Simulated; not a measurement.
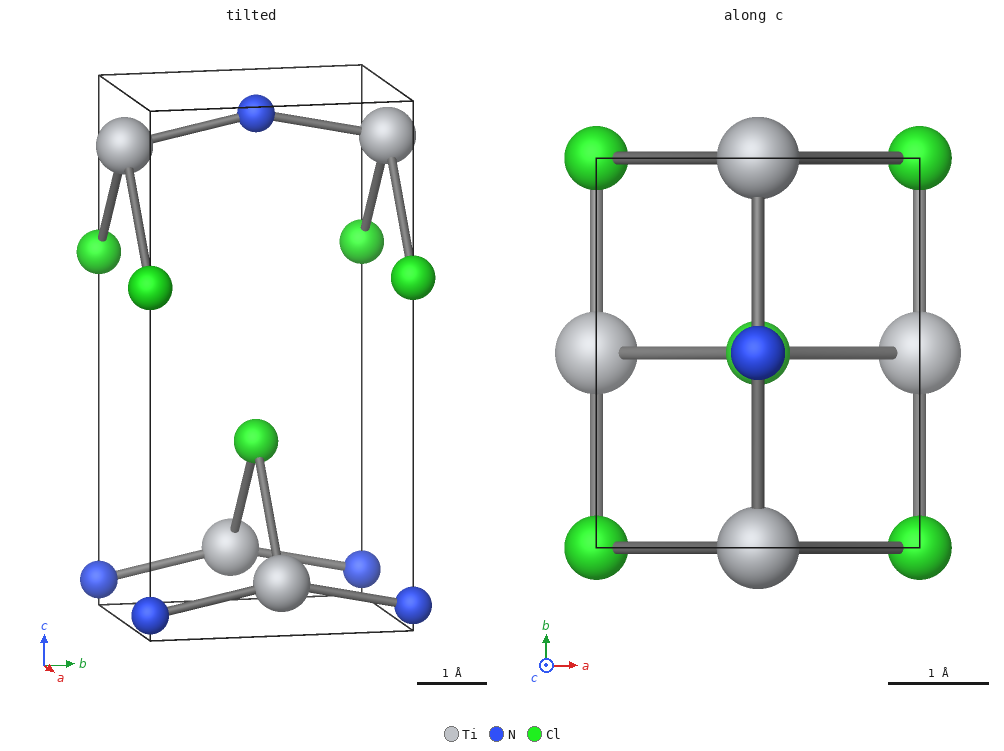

The crystal in a ball-and-stick representation, seen slightly off an axis and along the c axis. The outline marks the conventional unit cell.

TiNCl, space group Pmmn (No. 59), a = 3.254 Å, b = 3.922 Å, c = 7.800 Å, α = 90.00°, β = 90.00°, γ = 90.00°. Starting structure: a structure as deposited in the Crystallography Open Database. Earlier steps of the study may have refined or changed the cell and positions. A calculation with the program used it as input.

This one geometry was computed with an electronic-structure code (DFT, plane waves, PAW) at five levels of theory: PBE, LDA, r2SCAN, HSE06 and PBE0.

Which level gives the highest pressure at this volume, and what does that say about its equilibrium volume?

Highest: PBE (2.9 GPa), which points to the largest equilibrium volume. Lowest, with the smallest volume: LDA (-4.8 GPa). Levels within 0.5 GPa of each other can't be told apart.

How does the band gap change with the level of theory?

LDA: a gap of 0.52 eV, direct; PBE: a gap of 0.61 eV, direct; r2SCAN: a gap of 0.88 eV, direct; HSE06: a gap of 1.62 eV, direct; PBE0: a gap of 2.31 eV, direct.

Collect the results in a table.

| level | cutoff (eV) | k-mesh of the run's cell | gap (eV) | pressure (GPa) |
| --- | --- | --- | --- | --- |
| PBE | 420 | 8×6×4 | 0.61 | 2.9 |
| LDA | 420 | 8×6×4 | 0.52 | -4.8 |
| r2SCAN | 500 | 8×6×4 | 0.88 | 1.0 |
| HSE06 | 420 | 4×4×2 | 1.62 | -0.4 |
| PBE0 | 420 | 4×4×2 | 2.31 | -0.5 |

Gaps are taken on the k-mesh or band path of each run.

Wall-clock times with 6 atoms in the input: LDA single point, 6.9 s on 2 threads; PBE band structure, 10 s on 2 threads; r2SCAN single point, 15 s on 2 threads; HSE06 single point, 1.8 min on one NVIDIA H100 GPU, with 2 threads; PBE0 single point, 2 min on one NVIDIA H100 GPU, with 2 threads. They ran on 2 threads of AMD EPYC 7R13 (Zen 3), plus one NVIDIA H100 GPU for 2 of the runs. Each time covers all that its run computed. The hosts were shared, so the times are rough. The program was a development build.
